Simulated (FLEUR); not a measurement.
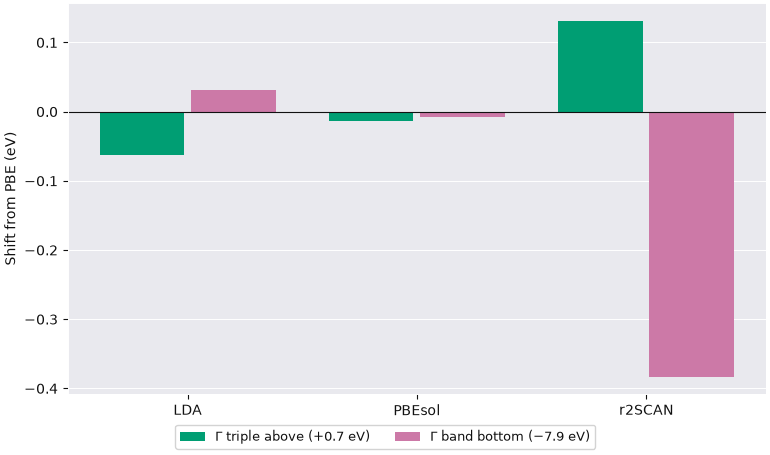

Levels near the Fermi level of bcc Ta, space group Im-3m (No. 229), 1 atom in the primitive cell (cubic a = 3.303 Å), a metal, by four methods on one cell, as shifts from PBE. Each level is counted from the Fermi level of its run and named by k point, degeneracy (spin aside) and side; the legend gives its PBE energy; the band bottom is the lowest valence level above the core-like shells.

Which method departs most from PBE, and how?

r2SCAN: it moves Γ triple above by +0.13 eV and Γ band bottom by −0.38 eV. At these levels the other methods stay within 0.06 eV of PBE.

How does the occupied bandwidth compare?

The Fermi level lies 7.87 eV (LDA), 7.90 eV (PBE), 7.91 eV (PBEsol) and 8.29 eV (r2SCAN) above the band bottom.

```csv
method,Γ triple above (eV),Γ band bottom (eV)
LDA,0.67,−7.87
PBE,0.73,−7.90
PBEsol,0.72,−7.91
r2SCAN,0.86,−8.29
```

Settings. LDA: all-electron, 11×11×11 k mesh, Fermi-Dirac smearing of 0.05 eV (FLEUR MaX-R8.1 (later development tree)). PBE: all-electron, 11×11×11 k mesh, Fermi-Dirac smearing of 0.05 eV (FLEUR). PBEsol: all-electron, 11×11×11 k mesh, Fermi-Dirac smearing of 0.05 eV (FLEUR). r2SCAN: all-electron, 11×11×11 k mesh, Fermi-Dirac smearing of 0.05 eV (FLEUR). No run carries moments or holds spin-orbit coupling.

Spin-orbit coupling is left out, which matters for Ta. r2SCAN: the meta-GGA is that of a development version, with a GGA for the radial functions and cores and without core tails. The Fermi levels are those of this mesh and smearing.

Wall times: LDA band structure, 11 s; PBE single point, 19 s; r2SCAN band structure, 21 s; PBEsol single point, 26 s. They ran on one thread of Arm Neoverse V1 or Arm Neoverse V2. Launch command of the longest: `inpgen -f crystal.txt -profile fastHighL; fleur_MPI`. This isn't a like-for-like benchmark. The hosts were shared with other jobs.
